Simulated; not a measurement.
# YOs2: a trial structure relaxed

Aim: relax YOs2 from this start, structure listed in a database for this formula (P6_3/mmc, No. 194), and see where it ends.

Computed with an electronic-structure code (DFT PBE, scalar-relativistic, plane waves, PAW, unless a step's input says otherwise).

### 1 The starting structure

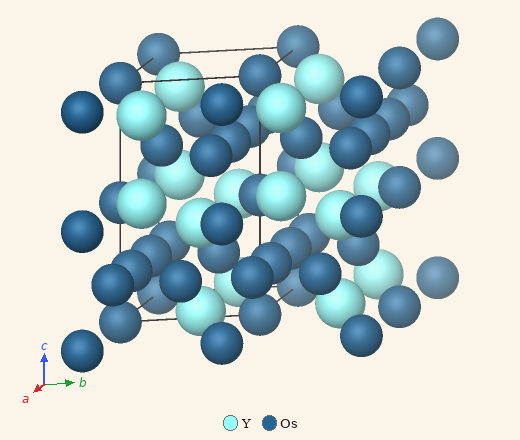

Start, viewed slightly off an axis; yttrium teal, osmium blue. 2×2×1 cells are drawn. Atoms on the faces are drawn again on the opposite ones.

Coordinates:

```
CELL_PARAMETERS angstrom
5.27753 0.00000 0.00000
-2.63876 4.57048 0.00000
0.00000 0.00000 8.93129
ATOMIC_POSITIONS crystal
Y 0.33333 0.66667 0.43435
Y 0.66667 0.33333 0.56565
Y 0.66667 0.33333 0.93435
Y 0.33333 0.66667 0.06565
Os 0.17121 0.34242 0.75000
Os 0.17121 0.82879 0.75000
Os 0.34242 0.17121 0.25000
Os 0.82879 0.65758 0.25000
Os 0.65758 0.82879 0.75000
Os 0.00000 0.00000 0.00000
Os 0.82879 0.17121 0.25000
Os 0.00000 0.00000 0.50000
```

### 2 Probe: one point at the start

Contents of input.yaml:

```yaml
crystal:
  lattice:
    - [5.2775299835, 0.0, 0.0]
    - [-2.6387649918, 4.570475035, 0.0]
    - [0.0, 0.0, 8.9312915]
  atoms:
    - { symbol: "Y", position: [0.33333333, 0.66666667, 0.43434908] }
    - { symbol: "Y", position: [0.66666667, 0.33333333, 0.56565092] }
    - { symbol: "Y", position: [0.66666667, 0.33333333, 0.93434908] }
    - { symbol: "Y", position: [0.33333333, 0.66666667, 0.06565092] }
    - { symbol: Os, position: [0.17121049, 0.34242098, 0.75] }
    - { symbol: Os, position: [0.17121049, 0.82878951, 0.75] }
    - { symbol: Os, position: [0.34242098, 0.17121049, 0.25] }
    - { symbol: Os, position: [0.82878951, 0.65757902, 0.25] }
    - { symbol: Os, position: [0.65757902, 0.82878951, 0.75] }
    - { symbol: Os, position: [0.0, 0.0, 0.0] }
    - { symbol: Os, position: [0.82878951, 0.17121049, 0.25] }
    - { symbol: Os, position: [0.0, 0.0, 0.5] }
basis:
  ecutwfc: 420
kpoints:
  mp_grid: { grid: [6, 6, 2] }
hamiltonian:
  xc: pbe
scf:
  occupations: { method: gaussian, width: 0.1 }
  lower_state_search: "off"
output:
  forces: true
  stress: true
  eigenvalues: true
```

On the command line:

```bash
dft run input.yaml --threads 1 --pin off --max-ram 2560MiB --backend cpu --events-out ev --progress --plain --runs-dir out
```

The log of the run, shortened:

```text
[...]
SCF converged after 7 iterations
Free energy (F): -106474.707740 eV
[...]
E sigma→0 (E₀):  -106474.670859 eV
Entropy (-TS):   -0.073760 eV (-6.147 meV/atom)
Fermi energy:    18.989611 eV
[...]
--- Forces (eV/Å), atoms counted from 1 ---
  atom   1  Y     -0.00000000     0.00000000    -0.06857341
  atom   2  Y      0.00000000    -0.00000000     0.06857341
  atom   3  Y      0.00000000    -0.00000000    -0.06857341
  atom   4  Y     -0.00000000     0.00000000     0.06857341
  atom   5  Os    -0.00000000     0.05904173     0.00000000
  atom   6  Os     0.05113164    -0.02952087     0.00000000
  atom   7  Os     0.05113164     0.02952087     0.00000000
  atom   8  Os     0.00000000    -0.05904173     0.00000000
[...]
--- Stress (GPa, compression-positive) ---
        2.708319       0.000000       0.000000
        0.000000       2.708319       0.000000
        0.000000       0.000000      -0.059286
  P = ⅓ Tr σ = 1.7858 GPa (17.858 kbar)
--- Band table (eV; the first three rows and the last of 14) ---
[...]
```

Wall time 13 s (1 thread of Intel Xeon 6975P-C (Granite Rapids), shared host); peak memory 0.62 GiB.

From the probe: pressure 1.8 GPa, largest force 0.07 eV/Å, gap on this mesh none (metal). By this gap the next run takes a mesh of 12×12×4.

### 3 The relaxation

Changes to input.yaml since step 2:

```diff
@@ -21,3 +21,3 @@
 kpoints:
-  mp_grid: { grid: [6, 6, 2] }
+  mp_grid: { grid: [12, 12, 4] }
 hamiltonian:
@@ -26,3 +26,2 @@
   occupations: { method: gaussian, width: 0.1 }
-  lower_state_search: "off"
 output:
@@ -31 +30,6 @@
   eigenvalues: true
+relax:
+  adjacent_minimum: "off"
+  f_tol: 0.01
+  max_steps: 80
+  cell: { stress_tol: 0.05 }
```

On the command line:

```bash
dft run input.yaml --threads 1 --pin off --max-ram 2560MiB --backend cpu --events-out ev --progress --plain --runs-dir out
```

The log of the run:

```text
Warning: RAYON_NUM_THREADS=1 ignored (pool sized by the plan → 1); use --threads N
Engine: dft, x86_64-unknown-linux-gnu
Pseudopotentials: kind: paw
Pseudopotential: Y, paw, valence charge 11, recommended cutoff 420 eV (normal), Y.paw
Pseudopotential: Os, paw, valence charge 16, recommended cutoff 420 eV (normal), Os.paw
Functional definition: PBE
  parameter kappa = 0.804
  parameter beta = 0.06672455060314922
  exchange = pbe_x(kappa = kappa, mu = beta*pi^2/3)
  correlation = pbe_c(beta = beta)
Crystal: 12 atoms, lattice volume = 215.430 Å³
Basis set: ecut = 420 eV, 4211 PW (Γ), exchange–correlation on 72×72×120 points (8 copies of the dense FFT grid, shifted against one another)
Bands: 104, of which v1, the nominal top of the filled ones, is band 86 counted from 1 (85 counted from 0)
Symmetry: 24 space group operations
Space group: P63/mmc (ITA 194), of the structure as read, at distance tolerance 6.0e-5 Å
k-points: 57 of 576
Non-local potential: Y, projectors of the file, l = 0: 3, l = 1: 2, l = 2: 2, l = 3: 1
Non-local potential: Os, projectors of the file, l = 0: 3, l = 1: 2, l = 2: 2, l = 3: 1
PAW form: soft (Blöchl's): semilocal exchange-correlation on the pseudo side does not see the compensation charge
PAW one-centre angular grid: Y, 590 points (default); XC on 64 Gauss nodes
PAW one-centre angular grid: Os, 590 points (default); XC on 64 Gauss nodes
Initial density: superposition of atomic densities (neutral atoms: chi_scale 0, normalization atom), corrected by the library's trained network
Initial wavefunctions: pseudopotential atomic-orbital guess
Functional: x = pbe(κ = 0.804, μ = 0.2195149727645171), c = pbe(β = 0.06672455060314922)
SCF iter   1: F=—  HF=-106474.688528 eV  |F-HF|=—  |Δ(HF+E_count)|=         —  Δρ=8.58e-3  dr2=3.67e-1  ethr=1.77e-3  ⟨swp⟩=4.6  Hψ=18943  notcnv=0  defer=1
preconditioner: auto → Kerker (q_TF=auto, 2.628 Å⁻¹)  [metal: Δε(μ)=0.013 eV  Ē_g=9.397 eV  σ=0.100 eV  W_gap=0.07  n_scr=66 (ndim 8)  ℏωp=25.3 eV  f_vac=0.000  D(μ)=9.69/eV (n_scr^D=98)]
SCF iter   2: F=—  HF=-106474.664763 eV  |F-HF|=—  |Δ(HF+E_count)|=   2.38e-2  Δρ=4.51e-3  dr2=1.10e-1  ethr=2.13e-4  ⟨swp⟩=1.0  Hψ=6840  notcnv=0  defer=2
SCF iter   3: F=—  HF=-106474.653655 eV  |F-HF|=—  |Δ(HF+E_count)|=   1.11e-2  Δρ=6.54e-4  dr2=1.16e-3  ethr=6.40e-5  ⟨swp⟩=2.0  Hψ=6708  notcnv=0  defer=2
SCF iter   4: F=—  HF=-106474.653379 eV  |F-HF|=—  |Δ(HF+E_count)|=   2.75e-4  Δρ=1.31e-4  dr2=8.08e-5  ethr=6.73e-7  ⟨swp⟩=2.0  Hψ=7724  notcnv=0  defer=2
SCF iter   5: F=—  HF=-106474.653517 eV  |F-HF|=—  |Δ(HF+E_count)|=   1.38e-4  Δρ=4.20e-5  dr2=5.59e-6  ethr=4.70e-8  ⟨swp⟩=2.1  Hψ=7204  notcnv=0  defer=2
SCF iter   6: F=—  HF=-106474.653516 eV  |F-HF|=—  |Δ(HF+E_count)|=   1.23e-6  Δρ=8.90e-6  dr2=3.47e-7  ethr=3.25e-9  ⟨swp⟩=2.0  Hψ=7821  notcnv=0  defer=2
SCF iter   7: F=-106474.653516 eV  HF=-106474.653516 eV  |F-HF|=6.75e-9  |Δ(HF+E_count)|=   7.63e-8  Δρ=2.12e-6  dr2=1.54e-8  ethr=5.81e-11  ⟨swp⟩=8.6  Hψ=21652  notcnv=0
SCF 1 converged in 7 iterations: F = -106474.653516 eV  dr2 = 1.54e-8
relax step   1: F+E_penalty+E_count = -106474.65351589 eV  Δ(F+E_penalty+E_count) = +0.000e0 eV  max|allowed force component| = 4.935e-2 eV/Å  Δτ_max = 0.0000 Å  P = +1.938 GPa  Ω = 215.430 Å³  (7 SCF iters, dr2 threshold 1.00e-7 eV, accepted)
[... 15 lines left out ...]
relax step   2: F+E_penalty+E_count = -106474.61441713 eV  Δ(F+E_penalty+E_count) = +3.910e-2 eV  max|allowed force component| = 1.419e-2 eV/Å  Δτ_max = 0.0019 Å  P = -3.926 GPa  Ω = 221.572 Å³  energy of the carried Pulay correction = -1.717e-3 eV  (6 SCF iters, dr2 threshold 1.20e-6 eV, rejected (line search))
[... 14 lines left out ...]
relax step   3: F+E_penalty+E_count = -106474.66828368 eV  Δ(F+E_penalty+E_count) = -1.477e-2 eV  max|allowed force component| = 1.488e-2 eV/Å  Δτ_max = 0.0013 Å  P = -0.141 GPa  Ω = 217.472 Å³  energy of the carried Pulay correction = -5.762e-4 eV  (8 SCF iters, accepted)
[... 12 lines left out ...]
relax step   4: F+E_penalty+E_count = -106474.66870033 eV  Δ(F+E_penalty+E_count) = -4.166e-4 eV  max|allowed force component| = 5.105e-3 eV/Å  Δτ_max = 0.0010 Å  P = -0.067 GPa  Ω = 217.382 Å³  energy of the carried Pulay correction = -5.510e-4 eV  (6 SCF iters, dr2 threshold 3.19e-7 eV, accepted)
[... 11 lines left out ...]
relax step   5: F+E_penalty+E_count = -106474.66887640 eV  Δ(F+E_penalty+E_count) = -1.761e-4 eV  max|allowed force component| = 5.530e-3 eV/Å  Δτ_max = 0.0003 Å  P = +0.007 GPa  Ω = 217.292 Å³  energy of the carried Pulay correction = -5.258e-4 eV  (6 SCF iters, dr2 threshold 8.44e-8 eV, accepted)
[... 17 lines left out ...]
relax step   6: F+E_penalty+E_count = -106474.66938075 eV  Δ(F+E_penalty+E_count) = -5.043e-4 eV  max|allowed force component| = 5.524e-3 eV/Å  Δτ_max = 0.0000 Å  P = +0.003 GPa  Ω = 217.292 Å³  stress off target by 9.81e-3 GPa  SCF on the basis re-selected at this cell (its energy is not comparable with the rows above)  (9 SCF iters)
basis re-selected at this cell: Δ(F+E_penalty+E_count) = -5.043e-4 eV, ΔP = -0.003 GPa vs the last step (what re-selecting the basis moved, of the pressure what is left beyond the Pulay correction that the steps carried, after the strain that the cell walked since its last selection, with what the two solves' SCF thresholds leave and, on support functions, any second-order correction that the steps lacked; it is no measure of the basis error at this ecutwfc). This SCF's stress stands 9.81e-3 GPa from its target on what of the cell is left free (relax.cell.stress_tol is 5.00e-2 GPa) and its largest allowed force component is 5.52e-3 eV/Å (relax.f_tol is 1.00e-2 eV/Å): within both
SCF converged after 9 iterations
Free energy (F): -106474.669381 eV
Harris-Foulkes:  -106474.669381 eV  (|F-HF|=0.00e0)
Internal energy: -106474.616397 eV  (E = F + TS)
E sigma→0 (E₀):  -106474.642889 eV
Entropy (-TS):   -0.052984 eV (-4.415 meV/atom)
Fermi energy:    18.796315 eV
--- Per-component energies (eV) ---
  E_band       = -1405.202980
  E_kinetic    = 5717.904789
  E_local      = -11368.797153  (includes V_loc(G=0)·N_el)
  E_nonlocal   = 185.600179
  E_hartree    = 4509.431885
  E_xc         = -2828.895468
  E_vxc        = -3071.077701  (∫ρ·V_xc dr)
  E_paw        = -83394.822889  (= ΣΔE_a)
  E_vpaw       = -1887.696295  (= ΣTr[D̂ρ^β])
  E_aug_tail   = -0.000568  (compensation charges beyond the density's cutoff)
  E_ewald      = -19295.037172
  E_smearing   = -0.052984  (= −TS)
  E_closure    = 0.000000  (closes the sum)
  Σ components = -106474.669381   (vs F -106474.669381, Δ=0.00e0)
--- Forces (eV/Å), atoms counted from 1 ---
  atom   1  Y     -0.00000000     0.00000000     0.00266539
  atom   2  Y      0.00000000    -0.00000000    -0.00266539
  atom   3  Y      0.00000000    -0.00000000     0.00266539
  atom   4  Y      0.00000000     0.00000000    -0.00266539
  atom   5  Os    -0.00000000     0.00552387     0.00000000
  atom   6  Os     0.00478382    -0.00276194     0.00000000
  atom   7  Os     0.00478382     0.00276194     0.00000000
  atom   8  Os     0.00000000    -0.00552387     0.00000000
  atom   9  Os    -0.00478382    -0.00276194     0.00000000
  atom  10  Os     0.00000000     0.00000000     0.00000000
  atom  11  Os    -0.00478382     0.00276194     0.00000000
  atom  12  Os     0.00000000     0.00000000     0.00000000
  max |Σ_I F_I| component: 1.99e-17 eV/Å
--- Stress (GPa, compression-positive) ---
        0.000093      -0.000000       0.000000
       -0.000000       0.000093       0.000000
        0.000000       0.000000       0.009808
  P = ⅓ Tr σ = 0.0033 GPa (0.033 kbar)
--- Band table (eV; the first three rows and the last of 57) ---
  k-point 0: bands = ["-67.2171", "-67.2146", "-67.1456", "-67.1456", "-67.1456", "-67.1456", "-66.9474", "-66.9449", "-27.3643", "-27.3048", "-26.8554", "-26.7931", "-26.7931", "-26.7808", "-26.7808", "-26.6384", "-26.6103", "-26.6103", "-26.5206", "-26.5206", "-26.4320", "-26.3426", "-26.3426", "-26.2947", "-26.2947", "-26.2684", "-26.2507", "-26.2507", "-26.2459", "-26.2459", "-26.2193", "-26.2193", "-23.0163", "-22.9780", "-22.9169", "-22.8837", "-3.2732", "-3.2732", "-3.2687", "-3.2658", "-3.2461", "-3.2461", "-2.9142", "-2.8889", "-2.8839", "-2.8839", "-2.8491", "-2.8491", "10.1888", "11.3949", "12.8065", "12.8561", "13.5173", "13.5173", "13.9211", "13.9211", "14.0571", "14.1781", "14.3104", "14.7482", "14.7974", "14.7974", "15.1360", "15.1360", "15.5398", "15.5398", "15.6410", "16.1287", "16.1287", "16.3648", "16.3648", "17.0413", "17.1843", "17.1843", "18.2728", "18.5223", "18.5223", "18.5861", "18.5861", "18.7001", "18.7001", "18.8271", "18.8271", "18.8454", "18.8956", "18.9639", "18.9639", "18.9825", "19.2472", "19.3902", "19.3902", "19.4875", "19.4875", "19.8993", "20.1486", "20.1486", "20.7229", "20.7229", "21.6686", "21.6686", "22.2107", "22.2107", "22.3775", "22.3797"]
[... 3 lines left out ...]
--- Relaxed structure (5 steps of the walk, 4 accepted, 1 SCFs on fresh bases) ---
  F+E_penalty+E_count = -106474.66938075 eV   max|allowed force component| = 5.524e-3 eV/Å   (the final SCF, on the basis selected at the relaxed cell)
  cell:  # Å, volume = 217.2923 Å³
    - [5.308521099452158, 2.9037175927311002e-11, 0.0]
    - [-2.654260549751226, 4.597314128636749, 0.0]
    - [0.0, 0.0, 8.903619940996247]
  atoms:
    - { symbol: Y, position: [0.33333333333333337, 0.6666666666666666, 0.4343486687568843] }
    - { symbol: Y, position: [0.6666666666666666, 0.3333333333333333, 0.5656513312431156] }
    - { symbol: Y, position: [0.6666666666666666, 0.3333333333333333, 0.9343486687568845] }
    - { symbol: Y, position: [0.33333333333333337, 0.6666666666666666, 0.06565133124311572] }
    - { symbol: Os, position: [0.17133744813650686, 0.34267489627301373, 0.7500000000000001] }
    - { symbol: Os, position: [0.1713374481365068, 0.828662551863493, 0.7500000000000001] }
    - { symbol: Os, position: [0.34267489627301373, 0.17133744813650686, 0.25] }
    - { symbol: Os, position: [0.8286625518634932, 0.6573251037269864, 0.25] }
    - { symbol: Os, position: [0.6573251037269864, 0.8286625518634932, 0.7500000000000001] }
    - { symbol: Os, position: [-3.9799384322332085e-21, -1.111962683208857e-21, 8.092910732156369e-21] }
    - { symbol: Os, position: [0.8286625518634931, 0.17133744813650686, 0.25] }
    - { symbol: Os, position: [-3.97993843223318e-21, -1.111962683208802e-21, 0.5] }
```

It took 4.6 min on 1 thread of Intel Xeon 6975P-C (Granite Rapids), shared host; peak memory 1.1 GiB.

Step by step:

```
step  energy from step 1 (eV/cell)  largest force component (eV/Å)  pressure (GPa)  volume (Å³)
   1                        0.0000                          0.0493            1.94       215.43
   2                        0.0391                          0.0142           -3.93       221.57
   3                       -0.0148                          0.0149           -0.14       217.47
   4                       -0.0152                          0.0051           -0.07       217.38
   5                       -0.0154                          0.0055            0.01       217.29
   6                       -0.0159                          0.0055            0.00       217.29
```

Step 1 is the start. Step 6 repeats the geometry before it on a plane-wave basis chosen anew for that cell, so its energy need not be comparable with the rows above. Step 2 was tried and not accepted.

|  | before | after | change |
| --- | --- | --- | --- |
| a (Å) | 5.278 | 5.309 | +0.6 % |
| b (Å) | 5.278 | 5.309 | +0.6 % |
| c (Å) | 8.931 | 8.904 | -0.3 % |
| volume (Å³/atom) | 17.95 | 18.11 | +0.9 % |
| shortest distance (Å) | 2.567 | 2.580 | +0.5 % |
| space group (0.01 Å) | P6_3/mmc | P6_3/mmc | same |

The run keeps the 24 symmetry operations of the start, so it could not have lowered the symmetry.

### 4 Results

Formation energies count from the elements, computed with the same settings in runs not shown here.

| quantity | value |
| --- | --- |
| cell | a = 5.309 Å, b = 5.309 Å, c = 8.904 Å, α = 90.00°, β = 90.00°, γ = 120.00° |
| space group | P6_3/mmc (No. 194) |
| volume | 18.11 Å³/atom |
| gap on the mesh | none (metal) |
| formation energy from the elements | -0.299 eV/atom |

**Reading.** The space group stayed P6_3/mmc, and from the first guess the volume went from 17.95 to 18.11 Å³/atom. With -0.30 eV/atom it lies under the elements, which doesn't yet make it stable against other compounds of them. The runs treat Os without spin-orbit coupling.
